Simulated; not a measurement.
Al

Input file:

```
crystal:
  lattice:
    - [2.0187985059, 2.0187985059, 0.0]
    - [-2.0187985059, 2.0187985059, 0.0]
    - [0.0, 0.0, 3.8130087974]
  atoms:
    - { symbol: Al, position: [0.0, 0.0, 0.0] }
    - { symbol: Al, position: [0.5, 0.5, 0.5] }
basis:
  ecutwfc: 500
kpoints:
  mp_grid: { grid: [18, 18, 14] }
hamiltonian:
  xc: r2scan
scf:
  occupations: { method: gaussian, width: 0.1 }
output:
  forces: true
  stress: true
  eigenvalues: true
  write_density: true
  write_potential: true
  elf: true
  volumetric_format: npy
relax:
  adjacent_minimum: "off"
  f_tol: 0.008
  max_steps: 40
  cell: { stress_tol: 0.015, fix: [c, angles] }
```

Command:

```sh
dft run input.yaml --threads 1 --pin off --max-ram 2560MiB --backend cpu --events-out ev --progress --plain --runs-dir out
```

Below, planes, directions and counts refer to the conventional cell (a = 2.88 Å, b = 2.88 Å, c = 3.81 Å, α = 90.00°, β = 90.00°, γ = 90.00°).

The fields are those of the run's last geometry, not of the input's.

Space group I4/mmm; a structure from a database of computed crystals, not necessarily the ambient phase; changed on purpose from its base cell (uniaxial strain along c, a, b and atoms relaxed: -4.5 %).

Computed with an electronic-structure code, DFT r2SCAN, scalar-relativistic, plane waves, PAW.

Q: What can the converged valence pseudo-density and electron localisation function tell about the bonding?

A: Al–Al (2.79 Å): the density is about 0.22 e/Å³ at the midpoint; the ELF peaks at about 0.65 between the atoms.

Q: Does the calculation make it a metal, or give it a gap?

A: It has no gap at the Fermi level at this level of theory.

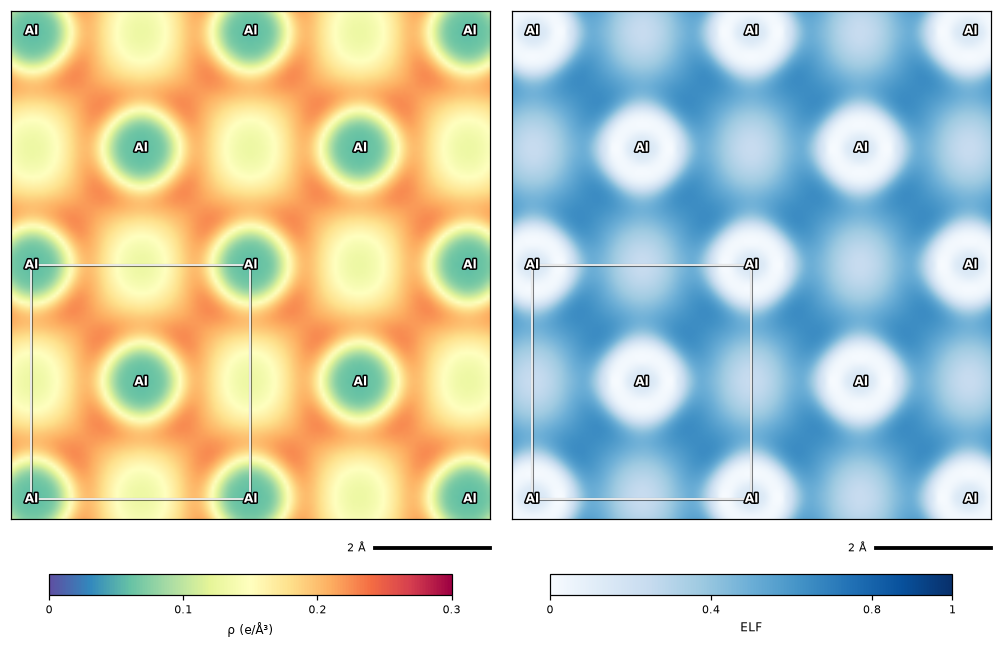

Computed valence pseudo-density and electron localisation function on the (110) plane of the conventional cell, in this order. 

In a PAW calculation such maps are meaningful between the atoms, not at the nuclei.

Time and hardware: the r2SCAN cell relaxation behind this (2 atoms in its input) needed 46 s of wall time on one thread of Arm Neoverse V2, with a peak memory of 0.51 GiB. The host was shared, so the time is rough. The program was a development build.
